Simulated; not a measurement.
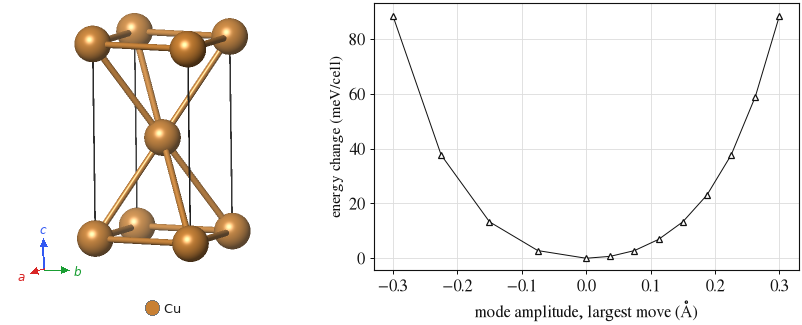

Plotted: energy change against mode amplitude for Cu, space group I4/mmm (No. 139). The cell is drawn beside the plot.

The given structure:
```
CELL_PARAMETERS angstrom
1.44279 -1.44279 -1.37608
1.44279 1.44279 -1.37608
2.88559 0.00000 2.75216
ATOMIC_POSITIONS crystal
Cu 0.00000 0.00000 0.00000
Cu 0.50000 0.50000 0.50000
```

Displacement pattern for amplitude 1 (x, y, z for each atom, in the order of the cell):
| atom | x | y | z |
| --- | --- | --- | --- |
| Cu1 | 0.73 | 0.00 | −0.69 |
| Cu2 | −0.73 | 0.00 | 0.69 |

How it was computed, with an electronic-structure code: a normal mode of the cell frozen into a crystal at growing amplitude, by plane-wave density functional theory with PAW datasets, free energies less that of the undisturbed cell, pressure positive in compression; scalar-relativistic. Level: r2SCAN, no spin polarisation.

```tsv
setting	value
wave cutoff	500 eV
k mesh	20×20×12
occupations	Gaussian
smearing width	0.15 eV
k shift	(0, 0, 0) (mesh steps)
start	as given
```

The points at mode amplitude −0.225, −0.075, 0.15 and 0.3 follow from computed ones by symmetry.

From this curve and the settings, what does the calculation give for the force along the mode and pressure at the same points?

The force along the mode falls from 0.92 eV/Å at mode amplitude −0.3000 Å to −0.92 eV/Å at 0.3000 Å, and changes sign near 0.000 Å. The pressure goes from 2.943 GPa at mode amplitude −0.3000 Å to 2.943 GPa at 0.3000 Å, not monotonically, with a low of 0.282 GPa at 0.0000 Å.

```
mode amplitude, largest move (Å)  force along the mode (eV/Å)  pressure (GPa)
                         -0.3000                         0.92           2.943
                         -0.2250                         0.47           1.618
                         -0.1500                         0.21           0.838
                         -0.0750                         0.08           0.407
                          0.0000                         0.00           0.282
                          0.0375                        -0.04           0.312
                          0.0750                        -0.08           0.407
                          0.1125                        -0.14           0.579
                          0.1500                        -0.21           0.838
                          0.1875                        -0.32           1.178
                          0.2250                        -0.47           1.618
                          0.2625                        -0.67           2.199
                          0.3000                        -0.92           2.943
```

Caveats: reference crystal is not relaxed.

Time and hardware: 9 of the runs behind this (r2SCAN single point; inputs of 2 atoms) needed 69 to 98 s of wall time each (median 79 s), on 2 threads of Intel Xeon at 2.5 GHz (Skylake/Cascade Lake). Launch command: `dft run input.yaml --threads 2 --pin off --max-ram 5120MiB --backend cpu --events-out ev --progress --plain --runs-dir out`. The hosts were shared with other jobs. The program was a development build.
